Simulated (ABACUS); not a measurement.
Electronic-structure run, with input and output: ZrO$_{2}$ (part 1 of 2)

System: ZrO$_{2}$ (3 atoms in the cell).
Method: Kohn-Sham DFT of a periodic cell, B86bPBE, SPMS ONCV 1.0 PBE, no spin polarisation (ABACUS 3.10.1).

The structure derives from a Materials Project entry.

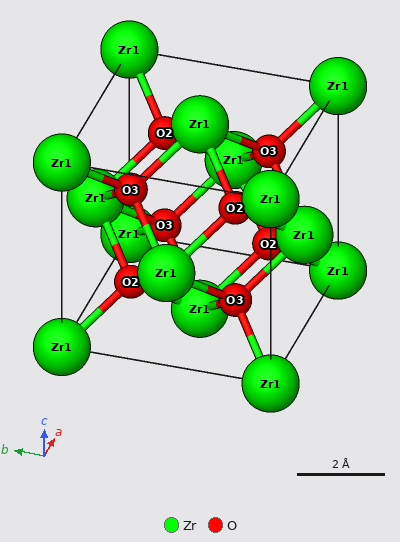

Fig. 1: The structure (ball-and-stick view of the cell 4 times as large as that of the calculation, set on its symmetry axes, seen at an oblique angle; atoms are numbered from 1 in the order of the input). Near neighbours in the crystal (not all of them lie inside the picture): Zr has 8 O at 2.20 Å; O has 4 Zr at 2.20 Å.

**Key numbers**

```csv
quantity,value
outcome,converged
space group (tolerance 0.01 Å),Fm-3m (225)
electrons treated,24
free energy,−2294.9587 eV
Fermi energy of the self-consistent step,14.102 eV
gap on the k-point mesh,3.45 eV
pressure,5.65 GPa
largest force (length of the vector),under 0.001 eV/Å
hardware,"4 threads of AMD EPYC (Zen 4), 16 GiB of memory available, shared host"
```

**Notes**

The cell is under a pressure of 5.6 GPa at this level, so it is not at its volume of zero pressure.

**Input file**
```python
"""ABACUS run from a structure file: ASE reads it, the script writes STRU, KPT and INPUT."""
import re
import subprocess
import spglib
from ase import Atoms
from ase.io import read
from ase.units import Bohr

atoms = read("ZrO2.cif")
cell, frac, numbers = spglib.standardize_cell((atoms.cell[:], atoms.get_scaled_positions(), atoms.numbers), to_primitive=True, symprec=1e-4)
atoms = Atoms(numbers=numbers, cell=cell, scaled_positions=frac, pbc=True)  # the primitive cell
atoms = atoms[(-atoms.numbers).argsort(kind="stable")]  # ABACUS lists atoms element by element
pseudo = {'Zr': '40_Zr_12_2.0_2.5_pbe_n_v1.0.upf', 'O': '08_O_6_1.2_1.4_pbe_n_v1.0.upf'}
orbital = {}
magmoms = None
kmesh = [7, 7, 7]
params = {
    'suffix': 'ZrO2',
    'calculation': 'scf',
    'basis_type': 'pw',
    'pseudo_dir': './',
    'symmetry': 1,
    'dft_functional': 'GGA_X_B86_MGC+GGA_C_PBE',
    'ecutwfc': 84,
    'pseudo_rcut': 10,
    'nspin': 1,
    'nbands': 22,
    'ks_solver': 'dav',
    'smearing_method': 'fd',
    'smearing_sigma': 0.00367493,
    'scf_thr': 1e-08,
    'scf_nmax': 100,
    'mixing_type': 'broyden',
    'mixing_beta': 0.7,
    'cal_force': 1,
    'cal_stress': 1,
    'out_chg': 1,
    'out_pot': 2,
    'out_elf': 1,
}

symbols = atoms.get_chemical_symbols()
elements = list(dict.fromkeys(symbols))
lines = ["ATOMIC_SPECIES"] + [f"{e} {atoms.get_masses()[symbols.index(e)]:.4f} {pseudo[e]}" for e in elements]
if orbital:
    lines += ["", "NUMERICAL_ORBITAL"] + [orbital[e] for e in elements]
lines += ["", "LATTICE_CONSTANT", f"{1 / Bohr:.10f}", "", "LATTICE_VECTORS"]
lines += [" ".join(f"{x:.10f}" for x in v) for v in atoms.cell]
lines += ["", "ATOMIC_POSITIONS", "Direct"]
for e in elements:
    lines += ["", e, "0.0", str(symbols.count(e))]
    for i, p in enumerate(atoms.get_scaled_positions(wrap=False)):
        if symbols[i] == e:
            mag = "" if magmoms is None else " mag " + " ".join(str(x) for x in (magmoms[i] if isinstance(magmoms[i], list) else [magmoms[i]]))
            lines.append(" ".join(f"{x:.10f}" for x in p) + " 1 1 1" + mag)
open("STRU", "w").write("\n".join(lines) + "\n")
open("KPT", "w").write("K_POINTS\n0\nGamma\n%d %d %d 0 0 0\n" % tuple(kmesh))
open("INPUT", "w").write("INPUT_PARAMETERS\n" + "".join(f"{k:<20s}{v}\n" for k, v in params.items()))

done = subprocess.run(['mpirun', '-np', '4', 'abacus'])
if done.returncode:
    raise SystemExit(done.returncode)
log = open("OUT.ZrO2/running_scf.log").read()
print("final energy (eV):", re.findall(r"FINAL_ETOT_IS (\S+)", log))
```

**File ZrO2.cif**
```
data_ZrO2
_cell_length_a 5.09014541
_cell_length_b 5.09014541
_cell_length_c 5.09014541
_cell_angle_alpha 90.00000000
_cell_angle_beta 90.00000000
_cell_angle_gamma 90.00000000
_space_group_name_H-M_alt 'Fm-3m'
_space_group_name_Hall '-F 4 2 3'
_space_group_IT_number 225
loop_
_space_group_symop_operation_xyz
'x,y,z'
'-x,-y,-z'
'-y,x,z'
'y,-x,-z'
'-x,-y,z'
'x,y,-z'
'y,-x,z'
'-y,x,-z'
'x,-y,-z'
'-x,y,z'
'-y,-x,-z'
'y,x,z'
'-x,y,-z'
'x,-y,z'
'y,x,-z'
'-y,-x,z'
'z,x,y'
'-z,-x,-y'
'z,-y,x'
'-z,y,-x'
'z,-x,-y'
'-z,x,y'
'z,y,-x'
'-z,-y,x'
'-z,x,-y'
'z,-x,y'
'-z,-y,-x'
'z,y,x'
'-z,-x,y'
'z,x,-y'
'-z,y,x'
'z,-y,-x'
'y,z,x'
'-y,-z,-x'
'x,z,-y'
'-x,-z,y'
'-y,z,-x'
'y,-z,x'
'-x,z,y'
'x,-z,-y'
'-y,-z,x'
'y,z,-x'
'-x,-z,-y'
'x,z,y'
'y,-z,-x'
'-y,z,x'
'x,-z,y'
'-x,z,-y'
'x,y+1/2,z+1/2'
'-x,-y+1/2,-z+1/2'
'-y,x+1/2,z+1/2'
'y,-x+1/2,-z+1/2'
'-x,-y+1/2,z+1/2'
'x,y+1/2,-z+1/2'
'y,-x+1/2,z+1/2'
'-y,x+1/2,-z+1/2'
'x,-y+1/2,-z+1/2'
'-x,y+1/2,z+1/2'
'-y,-x+1/2,-z+1/2'
'y,x+1/2,z+1/2'
'-x,y+1/2,-z+1/2'
'x,-y+1/2,z+1/2'
'y,x+1/2,-z+1/2'
'-y,-x+1/2,z+1/2'
'z,x+1/2,y+1/2'
'-z,-x+1/2,-y+1/2'
'z,-y+1/2,x+1/2'
'-z,y+1/2,-x+1/2'
'z,-x+1/2,-y+1/2'
'-z,x+1/2,y+1/2'
'z,y+1/2,-x+1/2'
'-z,-y+1/2,x+1/2'
'-z,x+1/2,-y+1/2'
'z,-x+1/2,y+1/2'
'-z,-y+1/2,-x+1/2'
'z,y+1/2,x+1/2'
'-z,-x+1/2,y+1/2'
'z,x+1/2,-y+1/2'
'-z,y+1/2,x+1/2'
'z,-y+1/2,-x+1/2'
'y,z+1/2,x+1/2'
'-y,-z+1/2,-x+1/2'
'x,z+1/2,-y+1/2'
'-x,-z+1/2,y+1/2'
'-y,z+1/2,-x+1/2'
'y,-z+1/2,x+1/2'
'-x,z+1/2,y+1/2'
'x,-z+1/2,-y+1/2'
'-y,-z+1/2,x+1/2'
'y,z+1/2,-x+1/2'
'-x,-z+1/2,-y+1/2'
'x,z+1/2,y+1/2'
'y,-z+1/2,-x+1/2'
'-y,z+1/2,x+1/2'
'x,-z+1/2,y+1/2'
'-x,z+1/2,-y+1/2'
'x+1/2,y,z+1/2'
'-x+1/2,-y,-z+1/2'
'-y+1/2,x,z+1/2'
'y+1/2,-x,-z+1/2'
'-x+1/2,-y,z+1/2'
'x+1/2,y,-z+1/2'
'y+1/2,-x,z+1/2'
'-y+1/2,x,-z+1/2'
'x+1/2,-y,-z+1/2'
'-x+1/2,y,z+1/2'
'-y+1/2,-x,-z+1/2'
'y+1/2,x,z+1/2'
'-x+1/2,y,-z+1/2'
'x+1/2,-y,z+1/2'
'y+1/2,x,-z+1/2'
'-y+1/2,-x,z+1/2'
'z+1/2,x,y+1/2'
'-z+1/2,-x,-y+1/2'
'z+1/2,-y,x+1/2'
'-z+1/2,y,-x+1/2'
'z+1/2,-x,-y+1/2'
'-z+1/2,x,y+1/2'
'z+1/2,y,-x+1/2'
'-z+1/2,-y,x+1/2'
'-z+1/2,x,-y+1/2'
'z+1/2,-x,y+1/2'
'-z+1/2,-y,-x+1/2'
'z+1/2,y,x+1/2'
'-z+1/2,-x,y+1/2'
'z+1/2,x,-y+1/2'
'-z+1/2,y,x+1/2'
'z+1/2,-y,-x+1/2'
'y+1/2,z,x+1/2'
'-y+1/2,-z,-x+1/2'
'x+1/2,z,-y+1/2'
'-x+1/2,-z,y+1/2'
'-y+1/2,z,-x+1/2'
'y+1/2,-z,x+1/2'
'-x+1/2,z,y+1/2'
'x+1/2,-z,-y+1/2'
'-y+1/2,-z,x+1/2'
'y+1/2,z,-x+1/2'
'-x+1/2,-z,-y+1/2'
'x+1/2,z,y+1/2'
'y+1/2,-z,-x+1/2'
'-y+1/2,z,x+1/2'
'x+1/2,-z,y+1/2'
'-x+1/2,z,-y+1/2'
'x+1/2,y+1/2,z'
'-x+1/2,-y+1/2,-z'
'-y+1/2,x+1/2,z'
'y+1/2,-x+1/2,-z'
'-x+1/2,-y+1/2,z'
'x+1/2,y+1/2,-z'
'y+1/2,-x+1/2,z'
'-y+1/2,x+1/2,-z'
'x+1/2,-y+1/2,-z'
'-x+1/2,y+1/2,z'
'-y+1/2,-x+1/2,-z'
'y+1/2,x+1/2,z'
'-x+1/2,y+1/2,-z'
'x+1/2,-y+1/2,z'
'y+1/2,x+1/2,-z'
'-y+1/2,-x+1/2,z'
'z+1/2,x+1/2,y'
'-z+1/2,-x+1/2,-y'
'z+1/2,-y+1/2,x'
'-z+1/2,y+1/2,-x'
'z+1/2,-x+1/2,-y'
'-z+1/2,x+1/2,y'
'z+1/2,y+1/2,-x'
'-z+1/2,-y+1/2,x'
'-z+1/2,x+1/2,-y'
'z+1/2,-x+1/2,y'
'-z+1/2,-y+1/2,-x'
'z+1/2,y+1/2,x'
'-z+1/2,-x+1/2,y'
'z+1/2,x+1/2,-y'
'-z+1/2,y+1/2,x'
'z+1/2,-y+1/2,-x'
'y+1/2,z+1/2,x'
'-y+1/2,-z+1/2,-x'
'x+1/2,z+1/2,-y'
'-x+1/2,-z+1/2,y'
'-y+1/2,z+1/2,-x'
'y+1/2,-z+1/2,x'
'-x+1/2,z+1/2,y'
'x+1/2,-z+1/2,-y'
'-y+1/2,-z+1/2,x'
'y+1/2,z+1/2,-x'
'-x+1/2,-z+1/2,-y'
'x+1/2,z+1/2,y'
'y+1/2,-z+1/2,-x'
'-y+1/2,z+1/2,x'
'x+1/2,-z+1/2,y'
'-x+1/2,z+1/2,-y'
loop_
_atom_site_label
_atom_site_type_symbol
_atom_site_symmetry_multiplicity
_atom_site_Wyckoff_symbol
_atom_site_fract_x
_atom_site_fract_y
_atom_site_fract_z
_atom_site_occupancy
Zr1 Zr 4 a 0.0000000000 0.0000000000 0.0000000000 1
O1 O 8 c 0.2500000000 0.2500000000 0.7500000000 1
```

**File INPUT**
```
INPUT_PARAMETERS
suffix              ZrO2
calculation         scf
basis_type          pw
pseudo_dir          ./
symmetry            1
dft_functional      GGA_X_B86_MGC+GGA_C_PBE
ecutwfc             84
pseudo_rcut         10
nspin               1
nbands              22
ks_solver           dav
smearing_method     fd
smearing_sigma      0.00367493
scf_thr             1e-08
scf_nmax            100
mixing_type         broyden
mixing_beta         0.7
cal_force           1
cal_stress          1
out_chg             1
out_pot             2
out_elf             1
```

**File STRU**
```
ATOMIC_SPECIES
Zr 91.2240 40_Zr_12_2.0_2.5_pbe_n_v1.0.upf
O 15.9990 08_O_6_1.2_1.4_pbe_n_v1.0.upf

LATTICE_CONSTANT
1.8897261258

LATTICE_VECTORS
0.0000000000 2.5450727050 2.5450727050
2.5450727050 0.0000000000 2.5450727050
2.5450727050 2.5450727050 0.0000000000

ATOMIC_POSITIONS
Direct

Zr
0.0
1
0.0000000000 0.0000000000 -0.0000000000 1 1 1

O
0.0
2
0.7500000000 0.7500000000 0.7500000000 1 1 1
0.2500000000 0.2500000000 0.2500000000 1 1 1
```

**File KPT**
```
K_POINTS
0
Gamma
7 7 7 0 0 0
```

Command:
```bash
OMP_NUM_THREADS=1 python run_abacus.py > log
```

**Log**
```
ABACUS v3.10.1

               Atomic-orbital Based Ab-initio Computation at UStc

 ------------------------------------------------------------------------------------

 READING GENERAL INFORMATION
                           global_out_dir = OUT.ZrO2/
                           global_in_card = INPUT
                               pseudo_dir = ./
                              orbital_dir =
                                    DSIZE = 4
                                    GSIZE = 1

 READING UNITCELL INFORMATION
                                    ntype = 2
                  lattice constant (Bohr) = 1.88973
              lattice constant (Angstrom) = 1

 READING ATOM TYPE 1
                               atom label = Zr
                      L=0, number of zeta = 1
                      L=1, number of zeta = 1
                      L=2, number of zeta = 1
             number of atom for this type = 1

 READING ATOM TYPE 2
                               atom label = O
                      L=0, number of zeta = 1
                      L=1, number of zeta = 1
                      L=2, number of zeta = 1
             number of atom for this type = 2

                        TOTAL ATOM NUMBER = 3
DIRECT COORDINATES
    atom                   x                   y                   z     mag                  vx                  vy                  vz
taud_Zr1            0.0000000000        0.0000000000        0.0000000000  0.0000        0.0000000000        0.0000000000        0.0000000000
taud_O1            0.7500000000        0.7500000000        0.7500000000  0.0000        0.0000000000        0.0000000000        0.0000000000
taud_O2            0.2500000000        0.2500000000        0.2500000000  0.0000        0.0000000000        0.0000000000        0.0000000000

                          Volume (Bohr^3) = 222.499
                             Volume (A^3) = 32.9708

 Lattice vectors: (Cartesian coordinate: in unit of a_0)
                   +0            +2.54507            +2.54507
             +2.54507                  +0            +2.54507
             +2.54507            +2.54507                  +0
 Reciprocal vectors: (Cartesian coordinate: in unit of 2 pi/a_0)
            -0.196458           +0.196458           +0.196458
            +0.196458           -0.196458           +0.196458
            +0.196458           +0.196458           -0.196458
 The esolver type has been set to : ksdft_pw

                PAO radial cut off (Bohr) = 10

 Read in pseudopotential file is 40_Zr_12_2.0_2.5_pbe_n_v1.0.upf
                     pseudopotential type = NC
          exchange-correlation functional = PBE
                 nonlocal core correction = 1
                        valence electrons = 12
                                     lmax = 2
                           number of zeta = 4
                     number of projectors = 6
                           L of projector = 0
                           L of projector = 0
                           L of projector = 1
                           L of projector = 1
                           L of projector = 2
                           L of projector = 2
 XC functional updated to : GGA_X_B86_MGC+GGA_C_PBE
          exchange-correlation functional = GGA_X_B86_MGC+GGA_C_PBE
                PAO radial cut off (Bohr) = 10

 Read in pseudopotential file is 08_O_6_1.2_1.4_pbe_n_v1.0.upf
                     pseudopotential type = NC
          exchange-correlation functional = PBE
                 nonlocal core correction = 1
                        valence electrons = 6
                                     lmax = 2
                           number of zeta = 2
                     number of projectors = 5
                           L of projector = 0
                           L of projector = 0
                           L of projector = 1
                           L of projector = 1
                           L of projector = 2
 XC functional updated to : GGA_X_B86_MGC+GGA_C_PBE
          exchange-correlation functional = GGA_X_B86_MGC+GGA_C_PBE
     initial pseudo atomic orbital number = 18

 SETUP THE ELECTRONS NUMBER
            electron number of element Zr = 12
      total electron number of element Zr = 12
             electron number of element O = 6
       total electron number of element O = 12
            AUTOSET number of electrons:  = 24
                           occupied bands = 12
                                   NBANDS = 22
                                   NLOCAL = 27

%%%%%%%%%%%%%%%%%%%%%%%%%%%%%%%%%%%%%%%%%%%%%%%%%%%%%%%%%%%%%%%%%%%%%%%%%%%%%%%%%%%%%%%%%%%%%%%%%%%%%%%%%%
 Warning: the number of valence electrons in pseudopotential > 4 for Zr: [Kr] 4d2 5s2
 Pseudopotentials with additional electrons can yield (more) accurate outcomes, but may be less efficient.
 If you're confident that your chosen pseudopotential is appropriate, you can safely ignore this warning.
%%%%%%%%%%%%%%%%%%%%%%%%%%%%%%%%%%%%%%%%%%%%%%%%%%%%%%%%%%%%%%%%%%%%%%%%%%%%%%%%%%%%%%%%%%%%%%%%%%%%%%%%%%

 SETUP THE PLANE WAVE BASIS
 energy cutoff for charge/potential (unit:Ry) = 336
            fft grid for charge/potential = [ 40, 40, 40 ]
                        fft grid division = [ 1, 1, 1 ]
        big fft grid for charge/potential = [ 40, 40, 40 ]
                                     nbxx = 16000
                                     nrxx = 16000

 SETUP PLANE WAVES FOR CHARGE/POTENTIAL
                    number of plane waves = 23169
                         number of sticks = 1069

 PARALLEL PW FOR CHARGE/POTENTIAL
     PROC   COLUMNS(POT)             PW
        1            267           5792
        2            268           5794
        3            267           5791
        4            267           5792
 --------------- sum -------------------
        4           1069          23169
                            number of |g| = 264
                                  max |g| = 30.3749
                                  min |g| = 0

----------- Double Check Mixing Parameters Begin ------------
mixing_type: broyden
mixing_beta: 0.7
mixing_gg0: 1
mixing_gg0_min: 0.1
mixing_ndim: 8
----------- Double Check Mixing Parameters End ------------
```
